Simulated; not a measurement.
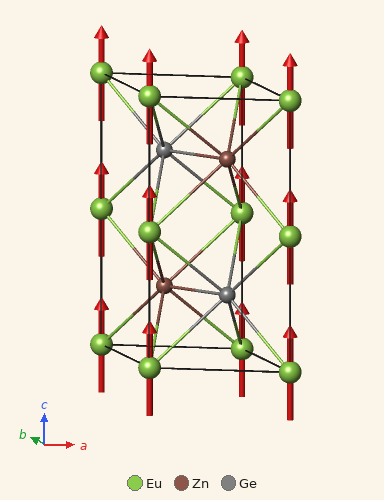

An orthographic ball-and-stick view of the structure, slightly off an axis. Atoms at the boundary of the simulation cell (the box) are drawn once for each face, edge or corner they touch. Arrows are the site magnetic moments above 0.25 μB; longer means larger, in their computed directions (spin part only); red points roughly along the largest moment (counted as +), blue roughly against it and purple across it.

This is the state reached for EuZnGe. Electronic-structure method: DFT PBE, spin-orbit coupling, plane waves, PAW. Parameters: wavefunction cutoff 420 eV, k-points on an 8×8×4 grid, Gaussian smearing of 0.05 eV, spinor wavefunctions.

Read the magnetic state from the picture.

Ferromagnetic (within this cell). Site moments: 2 Eu +6.3 μB. The net spin moment of the whole cell is 13.9 μB, including what lies between the atoms and on sites without an arrow.

The cell started as a structure listed in the Materials Project. It was relaxed at fixed volume with the program, DFT PBE, spin-orbit coupling, plane waves, PAW.

Time and hardware: the PBE fixed-volume relaxation with spin-orbit coupling behind this (6 atoms in its input) took 8.8 min on 4 threads of Arm Neoverse N1, with a peak memory of 2 GiB. The host was shared, so the time is rough. The program was a development build.
